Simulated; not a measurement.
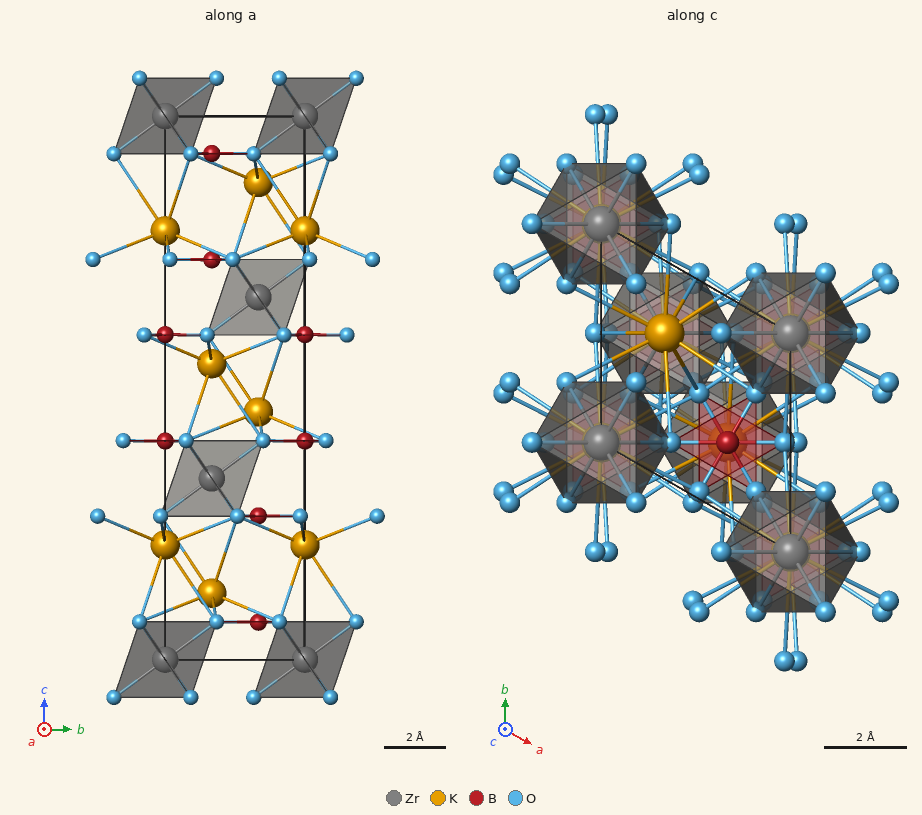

This polyhedral model is shown along the a axis and along the c axis. One conventional unit cell is framed, with atoms on its boundary repeated. A few atoms beyond the faces are included.

K2ZrB2O6, space group R-3m (No. 166), a = 5.33 Å, b = 5.33 Å, c = 17.97 Å, α = 90.00°, β = 90.00°, γ = 120.00°.

All computed values are from DFT, PAW plane waves, PBE. Settings: plane waves up to 420 eV, k-points about 0.28 Å⁻¹ apart, Fermi-Dirac smearing of 0.048 eV, no spin polarisation.

Question: Is the electronic structure metallic or gapped?

Answer: An insulator at this level, with a gap of 3.54 eV on the k-mesh (the true edges may lie between mesh points, so the gap can be somewhat smaller).

Origin of the cell: a structure as deposited in the Crystallography Open Database, scaled to 99.2 % of the listed volume. It is drawn as it came out of a relaxation with DFT, PAW plane waves, PBE.

Run time: the run behind this (11 atoms in its input) took 3.1 min of wall time on 2 threads (processor not recorded). Command: `dft run input.yaml --threads 2 --pin off --max-ram 2560MiB --backend cpu --events-out ev --progress --plain --runs-dir out`. The program was a development build.
